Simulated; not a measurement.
# AlFe (Pm-3m) in the unnamed code: relaxation of cell and atoms with HSE06

Aim: the relaxation of cell and atoms of AlFe with HSE06.

Program: the unnamed code. These are calculated values, not measurements. Logs are shortened: lines on timing, memory, paths and dates and some standing lists are left out, and cuts for length are marked.

**1. Starting point**

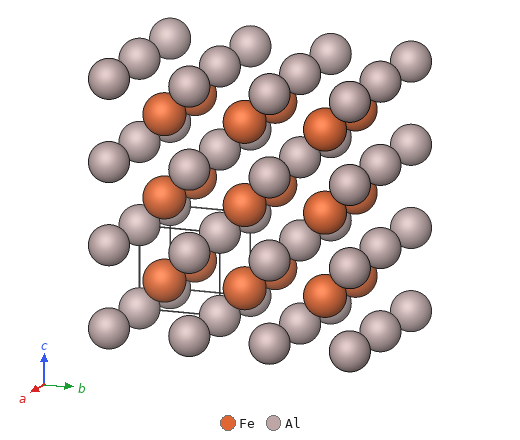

The structure, seen slightly off an axis (iron orange, aluminium light grey).

**2. Relaxation of cell and atoms, HSE06, collinear spin, ferromagnetic start**

Contents of input.yaml:

```yaml
crystal:
  lattice:
    - [2.91, 0.0, 0.0]
    - [0.0, 2.91, 0.0]
    - [0.0, 0.0, 2.91]
  atoms:
    - { symbol: Fe, position: [0.5, 0.5, 0.5], spin: 3.0 }
    - { symbol: Al, position: [0.0, 0.0, 0.0] }
hamiltonian:
  xc: hse06
  pseudopotentials: { kind: paw }
magnetization:
  spin_polarized: true
kpoints:
  mp_grid: { grid: [5, 5, 5] }
scf:
  occupations: { method: fermi_dirac, width: 0.05 }
output:
  forces: true
  stress: true
relax:
  f_tol: 0.01
  max_steps: 40
  cell: { stress_tol: 0.05 }
```

Potentials or basis: unnamed-code PAW.

The run is started by

```
> dft run input.yaml --threads 2 --pin off --max-ram 5632MiB --backend cpu --events-out ev --progress --plain --runs-dir out
```

Log:

```text
Warning: RAYON_NUM_THREADS=2 ignored (pool sized by the plan → 2); use --threads N
Engine: dft, x86_64-unknown-linux-gnu
Pseudopotentials: kind: paw
Pseudopotential: Fe, paw, valence charge 16, recommended cutoff 420 eV (normal), Fe.paw
Pseudopotential: Al, paw, valence charge 3, recommended cutoff 420 eV (normal), Al.paw
Functional definition: HSE06
  parameter a = 0.25
  parameter omega = 0.11/bohr
  exchange = pbe_x - a*pbe_x_sr(omega) + a*exact_x_sr(omega)
  correlation = pbe_c
Crystal: 2 atoms, lattice volume = 24.642 Å³
Basis set: ecut = 420 eV, 461 PW (Γ), exchange–correlation on 40×40×40 points (8 copies of the dense FFT grid, shifted against one another)
Bands: 15, of which v1, the nominal top of the filled ones, is band 10 counted from 1 (9 counted from 0)
Symmetry: 48 space group operations
Space group: Pm-3m (ITA 221), of the structure as read, at distance tolerance 2.9e-5 Å
Magnetic group: BNS 221.92 (UNI 1594), of the structure as read, at distance tolerance 2.9e-5 Å
k-points: 10 of 125
Non-local potential: Fe, projectors of the file, l = 0: 3, l = 1: 2, l = 2: 3, l = 3: 1
Non-local potential: Al, projectors of the file, l = 0: 2, l = 1: 2, l = 2: 1
PAW form: soft (Blöchl's): semilocal exchange-correlation on the pseudo side does not see the compensation charge
PAW frozen core: Fe, regenerated for the run's functional, and the local potential with it (the file was generated under x = pbe(κ = 0.804, μ = 0.2195149727645171), c = pbe(β = 0.06672455060314922))
PAW frozen core: Al, regenerated for the run's functional, and the local potential with it (the file was generated under x = pbe(κ = 0.804, μ = 0.2195149727645171), c = pbe(β = 0.06672455060314922))
PAW one-centre angular grid: Fe, 590 points (default); XC on 64 Gauss nodes
PAW one-centre angular grid: Al, 110 points (default); XC on 64 Gauss nodes
Initial density: superposition of atomic densities (chi_scale 0.1, normalization cell)
Starting moments: Σ|m| = 3 μB on 1 of 2 sites
Initial wavefunctions: pseudopotential atomic-orbital guess
Functional: x = pbe(κ = 0.804, μ = 0.2195149727645171), c = pbe(β = 0.06672455060314922), warm-up for x = pbe(κ = 0.804, μ = 0.2195149727645171) + 0.25 (exact − pbe) at short range (hse, ω = 0.20786987370883472 Å⁻¹), c = pbe(β = 0.06672455060314922); HSE06 as pw.x's `hse` composes it (authors' and Libxc's form: `xc: wpbeh`)
iter 1 solved again at ethr=2.62e-3 eV; its pass at ethr=1.00e-1 eV (dr2=4.98e-1 eV) is discarded
SCF iter   1: F=—  HF=-5018.332229 eV  |F-HF|=—  |Δ(HF+E_count)|=         —  Δρ=6.82e-2 (↑5.35e-2 ↓6.82e-2)  dr2=4.98e-1  dr2_m=7.83e-1  M=2.004 μB ∫|m|=2.168 μB  β_m=0.30  ethr=2.62e-3  ⟨swp⟩=3.2  Hψ=1600  notcnv=0
preconditioner: auto → none  [metal: Δε(μ)=0.138 eV  Ē_g=9.201 eV  σ=0.050 eV  W_gap=0.48  n_scr=6 (ndim 8)  ℏωp=24.8 eV  f_vac=0.000  D(μ)=3.29/eV (n_scr^D=56)  sad-step TF]
SCF iter   2: F=—  HF=-5018.373668 eV  |F-HF|=—  |Δ(HF+E_count)|=   4.14e-2  Δρ=6.06e-2 (↑6.06e-2 ↓4.95e-2)  dr2=2.23e-1  dr2_m=6.43e-1  M=1.832 μB ∫|m|=2.047 μB  β_m=0.30  ethr=2.62e-3  ⟨swp⟩=2.0  Hψ=601  notcnv=0
SCF iter   3: F=—  HF=-5018.370850 eV  |F-HF|=—  |Δ(HF+E_count)|=   2.82e-3  Δρ=4.80e-2 (↑4.80e-2 ↓4.67e-2)  dr2=9.04e-2  dr2_m=4.91e-1  M=1.700 μB ∫|m|=1.942 μB  β_m=0.30  ethr=1.17e-3  ⟨swp⟩=2.3  Hψ=606  notcnv=0
iter 4 solved again at ethr=1.85e-5 eV; its pass at ethr=4.76e-4 eV (dr2=3.51e-3 eV) is discarded
SCF iter   4: F=—  HF=-5018.379121 eV  |F-HF|=—  |Δ(HF+E_count)|=   8.27e-3  Δρ=3.87e-2 (↑3.87e-2 ↓3.68e-2)  dr2=3.69e-3  dr2_m=3.21e-1  M=1.639 μB ∫|m|=1.887 μB  β_m=0.30  ethr=1.85e-5  ⟨swp⟩=2.8  Hψ=1341  notcnv=0
[... 283 lines left out ...]
hybrid SCF converged: 2 outer / 11 inner (+0 warm-up), last move |dexx| = 1.51e-9 eV, tail = 1.26e-10 eV
Magnetization: 0.8741 μB (9.9370 up, 9.0630 down)
Absolute magnetization: 1.2613 μB (∫|ρ↑−ρ↓|, with the PAW one-centre terms)
Spin contamination: 0.0554 ħ² per cell (⟨S²⟩ above its minimum at these occupations)
Per-site moments (μB) at R_I (Å): [(1.0604022778158366, 1.0149937064454897), (-0.08765660041641923, 1.0149937064454897)]
Free energy (F): -5016.331746 eV
Frozen-core exchange: fock
Harris-Foulkes:  -5016.331746 eV  (|F-HF|=2.73e-12)
Internal energy: -5016.324064 eV  (E = F + TS)
E sigma→0 (E₀):  -5016.327905 eV
Entropy (-TS):   -0.007683 eV (-3.841 meV/atom)
Fermi energy:    14.606978 eV
--- Per-component energies (eV) ---
  E_band       = -283.343525
  E_kinetic    = 385.868022
  E_local      = -2711.806517  (includes V_loc(G=0)·N_el)
  E_nonlocal   = 227.023675
  E_hartree    = 1177.776651
  E_xc         = -129.667818
  E_vxc        = -147.817462  (∫ρ·V_xc dr)
  E_exx        = -76.749209  (= α·E_x^exact, valence–valence)
  E_paw        = -1788.134068  (= ΣΔE_a)
  E_vpaw       = -238.666561  (= ΣTr[D̂ρ^β])
  E_aug_tail   = 0.000642  (compensation charges beyond the density's cutoff)
  E_ewald      = -2100.386874
  E_core_change = -0.248568  (= ΣΔE_core)
  E_smearing   = -0.007683  (= −TS)
  E_closure    = 0.000000  (closes the sum)
  Σ components = -5016.331746   (vs F -5016.331746, Δ=-9.09e-13)
--- Forces (eV/Å), atoms counted from 1 ---
  atom   1  Fe     0.00000000     0.00000000     0.00000000
  atom   2  Al     0.00000000     0.00000000    -0.00000000
  max |Σ_I F_I| component: 1.48e-29 eV/Å
--- Stress (GPa, compression-positive) ---
       -0.005624       0.000000       0.000000
        0.000000      -0.005624       0.000000
        0.000000       0.000000      -0.005624
  P = ⅓ Tr σ = -0.0056 GPa (-0.056 kbar)
--- Band table (eV; the first three rows and the last of 20) ---
  k-point 0 ↑: bands = ["-78.0930", "-42.5743", "-42.5743", "-42.5743", "2.5685", "10.8350", "10.8350", "12.6300", "12.6300", "12.6300", "21.8851", "21.8851", "21.8851"]
  k-point 1 ↑: bands = ["-78.0907", "-42.6047", "-42.5730", "-42.5730", "3.4225", "10.7405", "11.0550", "12.2465", "12.2465", "12.6727", "18.1822", "22.9657", "22.9657"]
  k-point 2 ↑: bands = ["-78.0870", "-42.6540", "-42.5709", "-42.5709", "5.8181", "9.0049", "11.4438", "11.7125", "11.7125", "12.7427", "15.7963", "24.1423", "25.5772"]
  k-point 9 ↓: bands = ["-76.5041", "-40.9576", "-40.9574", "-40.9574", "9.5467", "10.6162", "10.6162", "15.5311", "15.7662", "15.7662", "18.9180", "18.9180", "20.2940"]
  guard bands above this table: 2 of the run's 15 bands. The solve was not asked for them (output.publish_guard_bands: true or output.eigenvalues: true publishes all)
--- Relaxed structure (4 steps of the walk, 4 accepted, 1 SCFs on fresh bases) ---
  F+E_penalty+E_count = -5016.33174643 eV   max|allowed force component| = 7.338e-30 eV/Å   (the final SCF, on the basis selected at the relaxed cell)
  cell:  # Å, volume = 22.9365 Å³
    - [2.8412455255373548, 6.419766481290785e-35, 5.135813185032629e-34]
    - [6.419766481290789e-35, 2.8412455255373548, -3.2098832406453932e-34]
    - [0.0, -2.8888949165808538e-34, 2.8412455255373548]
  atoms:
    - { symbol: Fe, position: [0.5, 0.5, 0.5] }
    - { symbol: Al, position: [8.617598906337381e-37, -3.4470395625738277e-37, 1.7235197812179432e-37] }
```

Run time: 54 s. Hardware: 2 threads of Intel Xeon 6975P-C (Granite Rapids), shared host; peak memory 0.73 GiB.

What came out:

```yaml
Free_energy: -5016.3317 eV
Relaxed_volume: 11.47 Å³/atom
Relaxed_cell: a = 2.841 Å, b = 2.841 Å, c = 2.841 Å, α = 90.00°, β = 90.00°, γ = 90.00°
Space_group_after_relaxing: Pm-3m (No. 221)
Energy_gained_by_relaxing: 33.3 meV/atom
Ionic_steps: 5
Pressure_after_relaxing: 0.0 GPa
Band_gap_on_the_k_mesh: none (metal or under the smearing width)
Net_moment: 0.87 μB per cell
Absolute_moment: 1.26 μB per cell
Site_moments: Fe +1.06; Al -0.09 μB
```

Step by step:
```tsv
step	energy change (eV)	largest force (eV/Å)	volume (Å³)
1	0.0000	0.0000	24.64
2	-0.0599	0.0000	23.49
3	-0.0680	0.0000	22.82
4	-0.0682	0.0000	22.94
5	-0.0665	0.0000	22.94
```

Final structure:
```yaml
crystal:
  lattice:
    - [2.84125, 0.00000, 0.00000]
    - [0.00000, 2.84125, 0.00000]
    - [0.00000, 0.00000, 2.84125]
  atoms:
    - { symbol: Fe, position: [0.50000, 0.50000, 0.50000] }
    - { symbol: Al, position: [0.00000, 0.00000, 0.00000] }
```

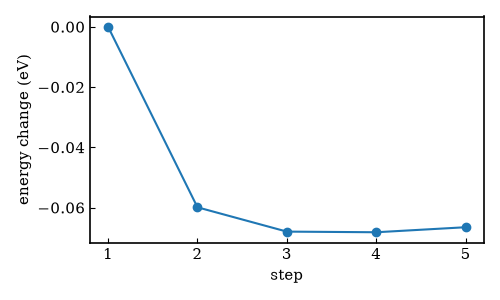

Energy along the run.

Caveat: the k mesh is coarse (spacing up to 0.43 Å⁻¹), so the values aren't converged, least of all with exact exchange; the magnetic or orbital state may not be the lowest; the plane-wave basis is chosen anew once the cell has moved, so the energies of steps on either side of that aren't comparable. Zero-point motion and thermal expansion aren't in these numbers.
